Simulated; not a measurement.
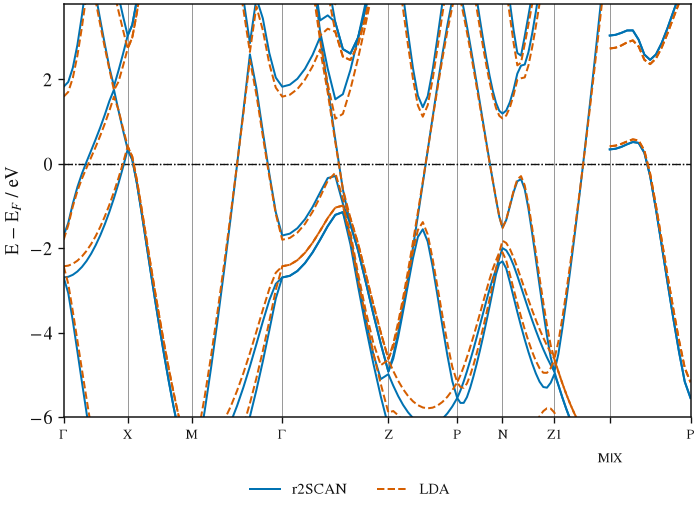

Band structures of Si, space group I4_1/amd (No. 141), 2 atoms in the primitive cell (a = 4.743 Å, c = 2.659 Å (tetragonal axes)), by two methods on the same cell. Each is counted from its own Fermi level.

> How do the methods compare?

Both give a metal. Levels within 1 eV of the Fermi level in either run differ by 0.08 eV on average and by 0.21 eV at most (between Γ and X). Filled levels 1 to 5 eV under it lie 0.21 eV deeper on average in r2SCAN than in LDA.

Settings. r2SCAN: built-in PAW, no spin polarisation, no spin-orbit coupling, 11×11×11 k mesh, 500 eV cutoff, Fermi-Dirac smearing of 0.05 eV. LDA: built-in PAW, no spin polarisation, no spin-orbit coupling, 11×11×11 k mesh, 420 eV cutoff, Fermi-Dirac smearing of 0.05 eV.

In reduced coordinates of the cell that was run, X is (0, 0, 0.5), M is (−0.5, 0.5, 0.5), Z is (0.329, 0.329, −0.329), P is (0.25, 0.25, 0.25), N is (0, 0.5, 0) and Z1 is (−0.329, 0.671, 0.329). The PAW data sets were made with another functional. This isn't the form of Si at room conditions, which is diamond.

Wall times with 2 atoms in the input: LDA band structure, 2 s; r2SCAN band structure, 3.6 s. They ran on 2 threads of AMD EPYC 7R13 (Zen 3). This isn't a like-for-like benchmark. The hosts were shared with other jobs. The program was a development build.
